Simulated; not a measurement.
**Field-gradient calculation, with input and output: ZrC**

System: ZrC (2 atoms in the cell).
Method: DFT, r2SCAN, PAW with the program's default frozen-core files, scalar-relativistic, no spin polarisation.

The structure derives from an entry of the Crystallography Open Database. Its volume is 0.96 times that of the source entry. It belongs to a series of runs on one base structure; here: functional r2scan, volume scaled by 0.96, PAW files. Figures and captions count atoms from 1; the log counts them from 0 in places.

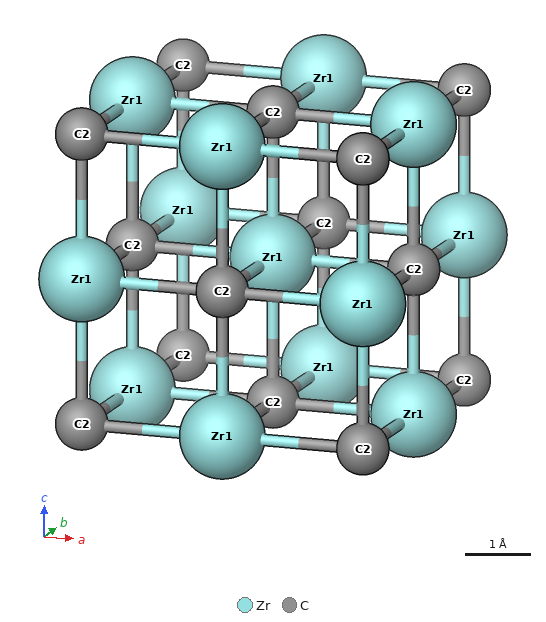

Figure 1. The input geometry (ball-and-stick view of the cell 4 times as large as that of the calculation, set on its symmetry axes, seen slightly off an axis; atoms are numbered from 1 in the order of the input). An atom can appear more than once, as a periodic image.

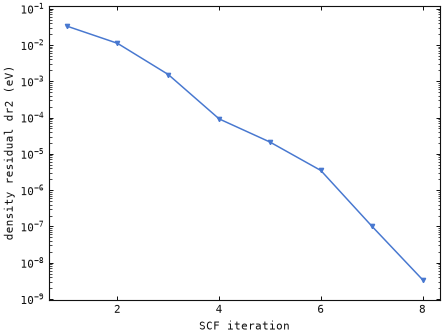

Figure 2. Convergence of the self-consistent field: density residual dr2 against the SCF iteration. The residual falls at every step.

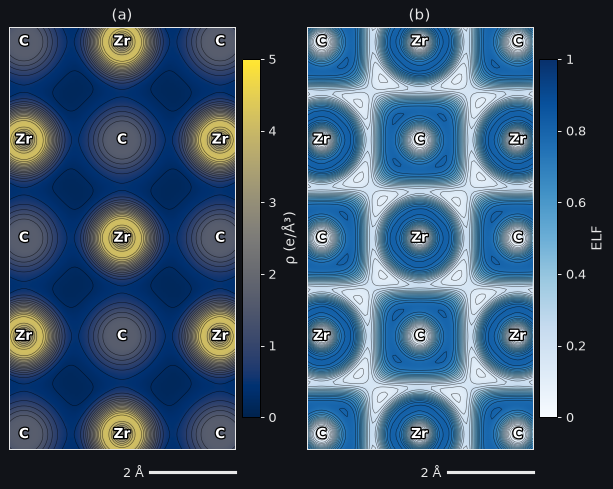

Figure 3. (a) valence electron density; (b) electron localisation function on the (001) plane of the conventional cell. Zr–C (2.32 Å): ρ at the midpoint is about 0.48 e/Å³; the ELF is about 0.25 at the midpoint; no shared pair; the contact is polar. Away from the nuclei the density in this plane falls to 0.17 e/Å³ at its lowest. The strong features right at Zr lie inside the PAW spheres (semicore, d or f shells) and say nothing about bonding. The fields are those of the smooth PAW valence density.

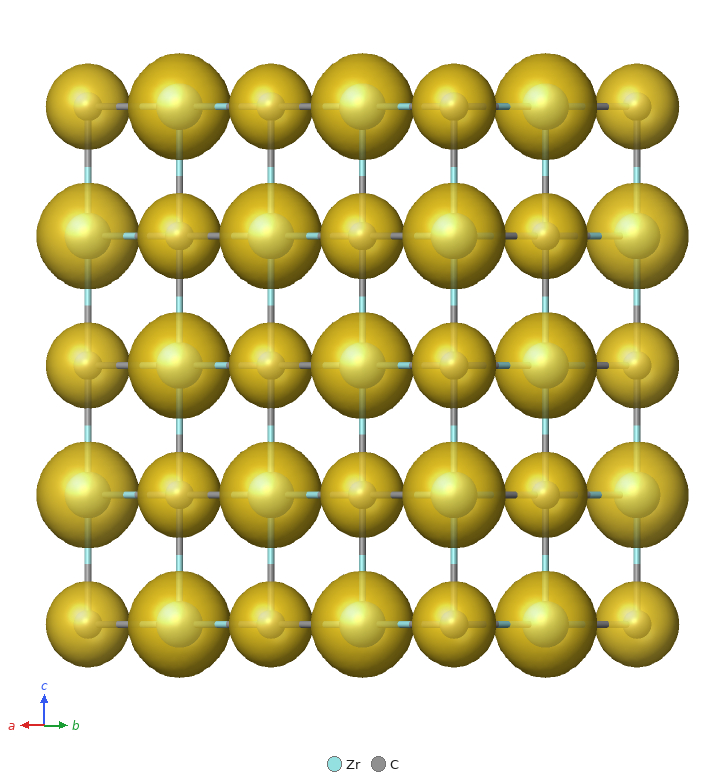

Figure 4. Isosurface of the valence electron density at 0.8 e/Å³ (yellow), seen along [110]. Sticks mark near contacts. The outline is the cell set on symmetry axes. At this value the density breaks into separate islands; it holds about 60 % of the electrons treated as valence (semicore included). It is pinched off along the Zr–C (2.32 Å) contacts. On the grid the lowest density along these lines, outside the cores, is 0.47 e/Å³ (Zr–C, 2.32 Å).

The input that produced these results follows, with the program's output.

The input
```yaml
crystal:
  lattice:
    - [0.0, 2.3184465117, 2.3184465117]
    - [2.3184465117, 0.0, 2.3184465117]
    - [2.3184465117, 2.3184465117, 0.0]
  atoms:
    - { symbol: Zr, position: [0.5, 0.5, 0.5] }
    - { symbol: C, position: [0.0, 0.0, 0.0] }
kpoints:
  mp_grid: { grid: [15, 15, 15] }
scf:
  occupations: { method: fermi_dirac, width: 0.05 }
hamiltonian:
  xc: r2scan
  pseudopotentials: { kind: paw }
output:
  forces: true
  stress: true
  eigenvalues: true
  efg: { contact_densities: true }
  write_density: true
  write_potential: true
  elf: true
  volumetric_format: npy
```

Launched with:
```bash
dft run input.yaml --threads 1 --pin off --max-ram 2048MiB --backend cpu --events-out ev --progress --plain --runs-dir out
```

Log
```
Zr: output.efg is read without spin–orbit coupling, which moves field gradients at and beside such atoms by some per cent and up to a factor of two; PAW files take it under magnetization.noncollinear and magnetization.spin_orbit
Engine: dft, aarch64-unknown-linux-gnu
Pseudopotentials: kind: paw
Pseudopotential: Zr, paw, valence charge 12, recommended cutoff 500 eV (meta_gga), Zr.paw
Pseudopotential: C, paw, valence charge 4, recommended cutoff 500 eV (meta_gga), C.paw
Functional definition: r2SCAN
  parameter k0 = 0.174
  parameter k1 = 0.065
  parameter a1 = 4.9479
  exchange = r2scan_x(k0 = k0, k1 = k1, a1 = a1)
  correlation = r2scan_c
Crystal: 2 atoms, lattice volume = 24.924 Å³
Basis set: ecut = 500 eV, 609 PW (Γ), exchange–correlation on 96×96×96 points (64 copies of the dense FFT grid, shifted against one another)
Bands: 12, of which v1, the nominal top of the filled ones, is band 8 counted from 1 (7 counted from 0)
Symmetry: 48 space group operations
Space group: Fm-3m (ITA 225), of the structure as read, at distance tolerance 2.9e-5 Å
k-points: 120 of 3375
Non-local potential: Zr, projectors of the file, l = 0: 3, l = 1: 2, l = 2: 2, l = 3: 2
Non-local potential: C, projectors of the file, l = 0: 2, l = 1: 2, l = 2: 1
PAW form: soft (Blöchl's): semilocal exchange-correlation on the pseudo side does not see the compensation charge
PAW frozen core: Zr, regenerated for the run's functional (the file was generated under x = pbe(κ = 0.804, μ = 0.2195149727645171), c = pbe(β = 0.06672455060314922))
PAW frozen core: C, regenerated for the run's functional (the file was generated under x = pbe(κ = 0.804, μ = 0.2195149727645171), c = pbe(β = 0.06672455060314922))
PAW one-centre angular grid: Zr, 590 points (default); XC on 160 Gauss nodes
PAW one-centre angular grid: C, 302 points (default); XC on 239 of its mesh's 2573 points in the sphere
Initial density: superposition of atomic densities (neutral atoms: chi_scale 0, normalization atom), corrected by the library's trained network
Initial wavefunctions: pseudopotential atomic-orbital guess
Functional: x = r2scan, c = r2scan; τ floored in thin density (d = 2e-4 eV/Å³)
SCF iter   1: F=—  HF=-4448.611609 eV  |F-HF|=—  |Δ(HF+E_count)|=         —  Δρ=1.04e-2  dr2=3.32e-2  dr2_τ=1.32e-1  ethr=1.77e-3  ⟨swp⟩=5.4  Hψ=7516  notcnv=0
preconditioner: auto → none  [metal: Δε(μ)=0.036 eV  Ē_g=19.095 eV  σ=0.050 eV  W_gap=0.18  n_scr=8 (ndim 8)  ℏωp=27.8 eV  f_vac=0.000  D(μ)=0.29/eV (n_scr^D=0)  sad-step TF]
SCF iter   2: F=—  HF=-4448.666110 eV  |F-HF|=—  |Δ(HF+E_count)|=   5.45e-2  Δρ=6.60e-3  dr2=1.11e-2  dr2_τ=4.06e-4  ethr=2.07e-4  ⟨swp⟩=2.0  Hψ=3360  notcnv=0
SCF iter   3: F=—  HF=-4448.666043 eV  |F-HF|=—  |Δ(HF+E_count)|=   6.77e-5  Δρ=2.14e-3  dr2=1.53e-3  dr2_τ=8.87e-5  ethr=6.96e-5  ⟨swp⟩=2.0  Hψ=2400  notcnv=0
SCF iter   4: F=—  HF=-4448.665818 eV  |F-HF|=—  |Δ(HF+E_count)|=   2.25e-4  Δρ=5.45e-4  dr2=9.17e-5  dr2_τ=1.80e-5  ethr=9.55e-6  ⟨swp⟩=2.0  Hψ=1918  notcnv=0
SCF iter   5: F=—  HF=-4448.665807 eV  |F-HF|=—  |Δ(HF+E_count)|=   1.06e-5  Δρ=2.66e-4  dr2=2.11e-5  dr2_τ=4.49e-7  ethr=5.73e-7  ⟨swp⟩=2.0  Hψ=1861  notcnv=0
SCF iter   6: F=—  HF=-4448.665806 eV  |F-HF|=—  |Δ(HF+E_count)|=   9.10e-7  Δρ=9.97e-5  dr2=3.48e-6  dr2_τ=6.96e-8  ethr=1.32e-7  ⟨swp⟩=2.6  Hψ=1909  notcnv=0
SCF iter   7: F=—  HF=-4448.665806 eV  |F-HF|=—  |Δ(HF+E_count)|=   2.76e-7  Δρ=1.71e-5  dr2=1.03e-7  dr2_τ=1.91e-9  ethr=2.17e-8  ⟨swp⟩=2.1  Hψ=1868  notcnv=0
SCF iter   8: F=-4448.665806 eV  HF=-4448.665806 eV  |F-HF|=1.12e-9  |Δ(HF+E_count)|=   1.13e-8  Δρ=3.21e-6  dr2=3.42e-9  dr2_τ=1.44e-10  ethr=6.25e-10  ⟨swp⟩=8.3  Hψ=8023  notcnv=0
SCF 1 converged in 8 iterations: F = -4448.665806 eV  dr2 = 3.42e-9
  greatest PAW one-centre occupation: 0.990 electrons in one spin orbital (limit 2), on the Zr atom at site 0 (counted from 0), in its partial waves of l = 1
SCF converged after 8 iterations
Free energy (F): -4448.665806 eV
Harris-Foulkes:  -4448.665806 eV  (|F-HF|=1.12e-9)
Internal energy: -4448.663566 eV  (E = F + TS)
E sigma→0 (E₀):  -4448.664686 eV
Entropy (-TS):   -0.002240 eV (-1.120 meV/atom)
Fermi energy:    15.605882 eV
--- Per-component energies (eV) ---
  E_band       = -48.088421
  E_kinetic    = 425.297721
  E_local      = -572.080613  (includes V_loc(G=0)·N_el)
  E_nonlocal   = 103.744854
  E_hartree    = 172.494025
  E_xc         = -205.734834
  E_vxc        = -279.748757  (∫ρ·V_xc dr)
  E_paw        = -3070.712550  (= ΣΔE_a)
  E_vpaw       = -86.017928  (= ΣTr[D̂ρ^β])
  E_aug_tail   = 0.000015  (compensation charges beyond the density's cutoff)
  E_vtau       = 15.728143  (kinetic-family band-sum trace: ∫τ·v_τ [+ j·A + Jᵃ·Aᵃ] dr)
  E_ewald      = -1301.482667
  E_core_change = -0.189515  (= ΣΔE_core)
  E_smearing   = -0.002240  (= −TS)
  E_closure    = -0.000000  (closes the sum)
  Σ components = -4448.665806   (vs F -4448.665806, Δ=0.00e0)
--- Forces (eV/Å), atoms counted from 1 ---
  atom   1  Zr     0.00000000    -0.00000000    -0.00000000
  atom   2  C     -0.00000000    -0.00000000     0.00000000
  max |Σ_I F_I| component: 4.10e-29 eV/Å
--- Stress (GPa, compression-positive) ---
       12.081725       0.000000       0.000000
        0.000000      12.081725       0.000000
       -0.000000       0.000000      12.081725
  P = ⅓ Tr σ = 12.0817 GPa (120.817 kbar)
--- PAW observables at the nuclei: V_zz in 10²¹ V/m², potentials from the cell's mean, atoms counted from 1 ---
  atom   1  Zr V_zz =    +0.000000   η = 0.0000   by run symmetry: forbidden
            electrostatic potential = -5930.363067 V   contact ρ = 490161.213806 e/Å³
  atom   2  C  V_zz =    -0.000000   η = 0.0000   by run symmetry: forbidden
            electrostatic potential = -424.549520 V   contact ρ = 867.476005 e/Å³
--- Band table (eV; the first three rows and the last of 120) ---
  k-point 0: bands = ["-34.0609", "-11.0317", "-11.0317", "-11.0317", "3.4181", "16.5285", "16.5285", "16.5285", "16.9294", "16.9294", "16.9294", "18.6819"]
  k-point 1: bands = ["-34.0554", "-11.0803", "-11.0355", "-11.0355", "3.5300", "15.7490", "15.9209", "15.9209", "17.1514", "17.1514", "17.4717", "19.2980"]
  k-point 2: bands = ["-34.0398", "-11.2154", "-11.0462", "-11.0462", "3.8519", "14.6546", "15.0122", "15.0122", "17.5059", "17.5059", "17.9651", "20.5309"]
  k-point 119: bands = ["-33.8900", "-11.6588", "-11.6246", "-11.3807", "5.3055", "12.5798", "13.1580", "13.2204", "18.9312", "19.5801", "21.8825", "23.4166"]
```

File v_z.tsv
```
# z_ang	v_es[eV]	v_tot[eV]
# format = dft-planar-average/11
# xc	r2scan
# density_cutoff_ev	2000
# datasets	Zr=:simpson_from_first_knot:soft:shift=0	C=:simpson_from_first_knot:soft:shift=0
# lattice	0.000000000	2.318446512	2.318446512
# lattice	2.318446512	0.000000000	2.318446512
# lattice	2.318446512	2.318446512	0.000000000
# sites	2
# site	40	2.318446512	2.318446512	2.318446512
# site	6	0.000000000	0.000000000	0.000000000
0.000000	7.962247e0	-4.552882e0
0.136616	8.195552e0	-4.326749e0
0.273232	8.773238e0	-3.761494e0
0.409847	9.408505e0	-3.114919e0
0.546463	9.761698e0	-2.816246e0
0.683079	9.445150e0	-3.322890e0
0.819695	8.205632e0	-4.805009e0
0.956310	6.235846e0	-7.109858e0
1.092926	4.009826e0	-9.673995e0
1.229542	1.908580e0	-1.188422e1
1.366158	2.032653e-1	-1.358076e1
1.502773	-9.065738e-1	-1.471889e1
1.639389	-1.292190e0	-1.512391e1
1.776005	-9.065738e-1	-1.471889e1
1.912621	2.032653e-1	-1.358076e1
2.049237	1.908580e0	-1.188422e1
2.185852	4.009826e0	-9.673995e0
2.322468	6.235846e0	-7.109858e0
2.459084	8.205632e0	-4.805009e0
2.595700	9.445150e0	-3.322890e0
2.732315	9.761698e0	-2.816246e0
2.868931	9.408505e0	-3.114919e0
3.005547	8.773238e0	-3.761494e0
3.142163	8.195552e0	-4.326749e0
```

Summary

```csv
quantity,value
outcome,converged
space group (tolerance 0.01 Å),Fm-3m (225)
electrons treated,16
free energy,−4448.6658 eV
Fermi energy,15.606 eV
pressure,12.08 GPa
field gradient V_zz (10²¹ V/m²),zero at all sites
largest force (length of the vector),under 0.001 eV/Å
hardware,"1 thread of Arm Neoverse V1, 112 GiB of memory available, shared host"
wall time,8.2 s
peak memory,0.41 GiB
```

The program warns: the field gradients leave out spin–orbit coupling. The cell is under a pressure of 12.1 GPa at this level, so it is not at its volume of zero pressure.
